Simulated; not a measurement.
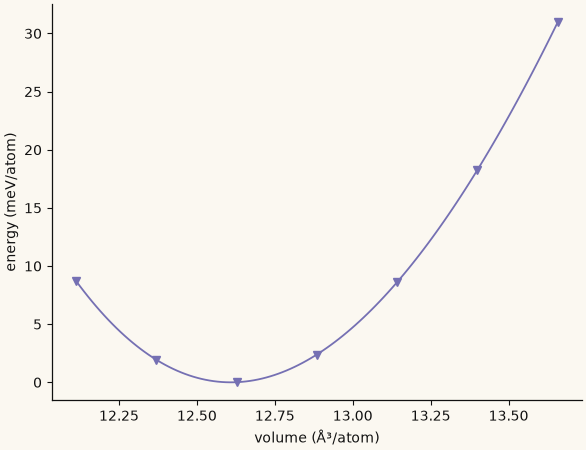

Plotted: energy against volume.

Computed with an electronic-structure code: plane-wave DFT, no spin polarisation; energies at scaled volumes of the given cell, shape and fractions fixed, counted from the fit's minimum, third-order Birch-Murnaghan fit. Level: r2SCAN with rVV10.

Question: For which of these solids was it computed?
A. SnO, P4/nmm (No. 129)
B. Cu₂O, Pn-3m (No. 224)
C. Ta, Im-3m (No. 229)

Answer: B, Cu₂O: energy from 0.00 meV/atom to 30.97 meV/atom, V0 12.61 Å³/atom, B0 132 GPa. The others give: Ta, energy from 0.91 meV/atom to 48.11 meV/atom, V0 17.86 Å³/atom, B0 200 GPa; SnO, energy from 0.09 meV/atom to 29.01 meV/atom, V0 17.48 Å³/atom, B0 102 GPa.

For SnO, limits of the calculation: the atomic fractions, and in a volume scan the shape, are frozen while scaling, which makes layered, chain and framework solids too stiff.

For Ta, limits of the calculation: the program warns: stress scf threshold loose.

Run times: 3 timed runs behind this took 27 s to 3 min of wall time each, on 2 threads of various AMD EPYC, Arm Neoverse and Intel Xeon processors. The hosts were shared, so the times are rough. The program was a development build.
